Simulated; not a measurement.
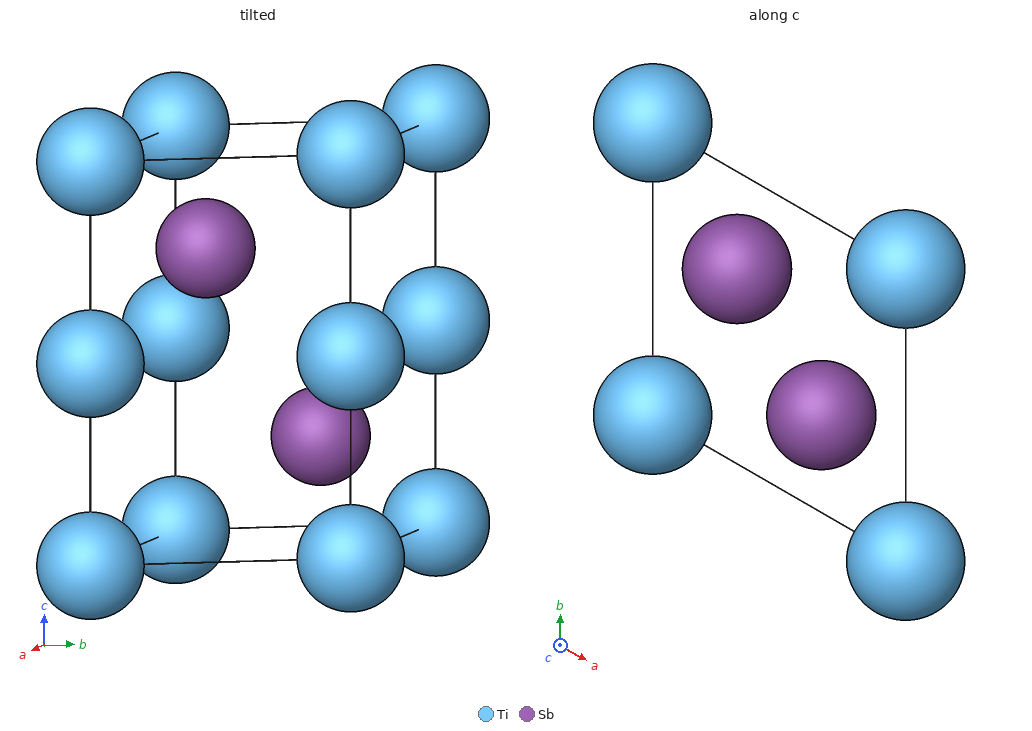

A spheres-only rendering, viewed slightly off an axis and along the c axis. Atoms at the boundary of the conventional unit cell (the box) are drawn once for each face, edge or corner they touch.

TiSb, nickel arsenide (NiAs) type, space group P6_3/mmc (No. 194), a = 4.055 Å, b = 4.055 Å, c = 6.236 Å, α = 90.00°, β = 90.00°, γ = 120.00°. Origin of the cell: a structure as deposited in the Crystallography Open Database. Earlier steps of the study may have refined or changed the cell and positions. It was run through an electronic-structure code as a DFT input.

This one geometry was computed with an electronic-structure code (DFT, plane waves, PAW) at four levels of theory: LDA, PBE, PBE with spin-orbit coupling and r2SCAN.

> Which level gives the highest pressure at this volume, and what does that say about its equilibrium volume?

Highest: PBE (0.0 GPa) and PBE with spin-orbit coupling (0.0 GPa), which points to the largest equilibrium volume. Lowest, with the smallest volume: LDA (-6.2 GPa). Levels within 0.5 GPa of each other can't be told apart.

> How does the band gap change with the level of theory?

All levels give a metal.

> Collect the results in a table.

| level | cutoff (eV) | k-mesh of the run's cell | gap (eV) | pressure (GPa) |
| --- | --- | --- | --- | --- |
| LDA | 420 | 12×12×8 | metal | -6.2 |
| PBE | 420 | 12×12×8 | metal | 0.0 |
| PBE with spin-orbit coupling | 420 | 12×12×8 | metal | 0.0 |
| r2SCAN | 500 | 12×12×8 | metal | -0.8 |

Gaps are taken on the k-mesh or band path of each run.

Wall times with 4 atoms in the input: PBE single point, 44 s; LDA single point, 46 s; r2SCAN single point, 71 s; PBE single point with spin-orbit coupling, 1.7 min. They ran on one thread of Intel Xeon 6975P-C (Granite Rapids). Launch command: `dft run input.yaml --threads 1 --pin off --max-ram 2560MiB --backend cpu --events-out ev --progress --plain --runs-dir out`. This isn't a like-for-like benchmark. The hosts were shared, and the program was a development build.
